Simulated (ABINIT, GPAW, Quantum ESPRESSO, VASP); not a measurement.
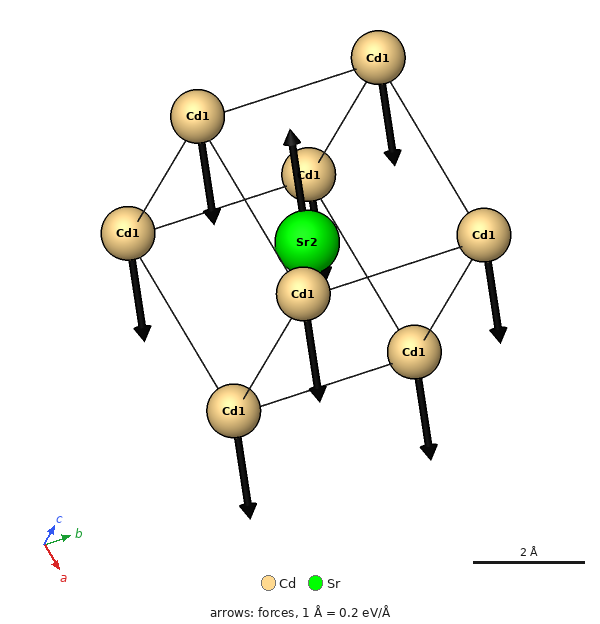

SrCd (2 atoms) with its atoms moved off their places at random, by some hundredths of an ångström. The arrows are the forces from ABINIT (JTH PAW PBE v2.0). The parent cell is a structure as deposited in the Crystallography Open Database.

```
Cd Sr
1.0
     4.00300    0.00000    0.00000
     0.00000    4.00300    0.00000
     0.00000    0.00000    4.00300
Cd Sr
1 1
Direct
  0.98654 0.00129 0.01551
  0.51597 0.50054 0.49076
```

The same cell was run in four programs or potential sets. Alike in all runs: functional PBE; k mesh 7 × 7 × 7 on the run's cell of 2 atoms; occupations fermi-dirac, width 0.05 eV; no spin polarisation; no spin-orbit coupling. The table gives the Cartesian components of the force on Cd1; with the net force removed, that on Sr2 is equal and opposite.

| program | Fx on Cd1 (eV/Å) | Fy on Cd1 (eV/Å) | Fz on Cd1 (eV/Å) |
| --- | --- | --- | --- |
| ABINIT (JTH PAW PBE v2.0) | 0.243 | -0.006 | -0.205 |
| VASP (PBE potentials, release 64 Cd, Sr_sv) | ? | ? | ? |
| Quantum ESPRESSO (SSSP 1.3 efficiency) | 0.243 | -0.006 | -0.206 |
| GPAW (PAW data 1.2.1) | 0.245 | -0.006 | -0.207 |

### What does VASP (PBE potentials, release 64 Cd, Sr_sv) give?

(0.245, -0.006, -0.208) eV/Å on Cd1. The medians of the other rows are 0.243, -0.006, -0.206 eV/Å.

### How well do the programs agree?

The size of the force spans 0.318 to 0.322 eV/Å. Against the median force vectors, the rows deviate by 0.001 eV/Å rms as a rule and by 0.002 eV/Å at most. With one functional throughout, the spread comes from potentials, basis sets and numerical settings. Deviations count direction as well as size.

Wall times with 2 atoms in the input: PBE single point in Quantum ESPRESSO, 3.1 min on one thread. Time covers all that its run computed. The hosts were shared with other jobs. Quantum ESPRESSO was version 7.5.
